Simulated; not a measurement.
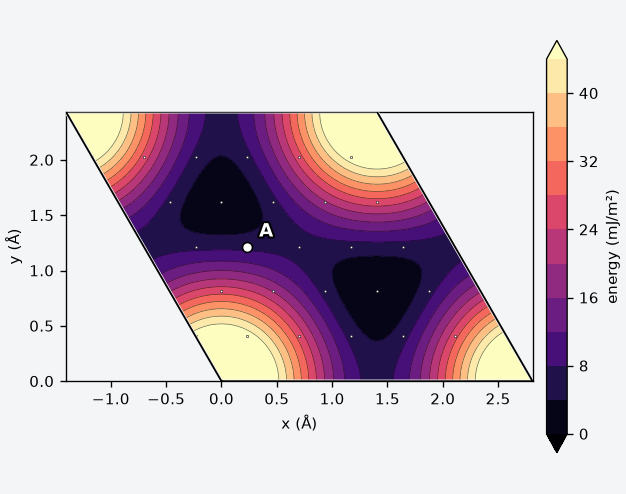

A bilayer of two NiO₂ sheets (1T type) (6 atoms in the cell). The upper layer of a bilayer is slid over the lower one; relaxed at each slide: nothing; the origin of the map has O4 above O3; the distance between the facing planes is held at 2.80 Å. Places are given modulo a cell vector. The map is drawn in real space over the plane of the slide. The scan uses a 6 × 6 grid; 10 points were computed and 26 follow by symmetry. All energies are given in mJ/m² relative to the lowest grid point. At a held distance the lowest stacking need not be the one that binds best once the distance relaxes. Level of theory: DFT PBE+D3(BJ), scalar-relativistic, plane waves, PAW. Settings: cutoff 420 eV, k-mesh 12×12×1, gaussian smearing 0.05 eV, no spin polarisation.

The picture shows filled contours, dots at the grid points, the outline of one cell of the plane, one colour for all values above the top of the scale, the point A. Between grid points the surface is interpolated.

Question: Which way does the force act at A, and how strong is it?

Answer: A, at (2/6, 3/6) of the cell vectors, is not a stationary point. The computed force is 0.012 eV/Å in the plane, pointing up in the picture (components 0.000 and 0.012 eV/Å, for the cell of 6.84 Å², or 28 mJ/m² for each Å).

Timing: the run behind this (6 atoms in its input) took 6.3 min (wall time) on one thread of AMD EPYC 7R43 (Zen 3). Launch command: `dft run input.yaml --threads 1 --pin off --max-ram 3072MiB --backend cpu --events-out ev --progress --plain --runs-dir out`. The host was shared with other jobs. The program was a development build.
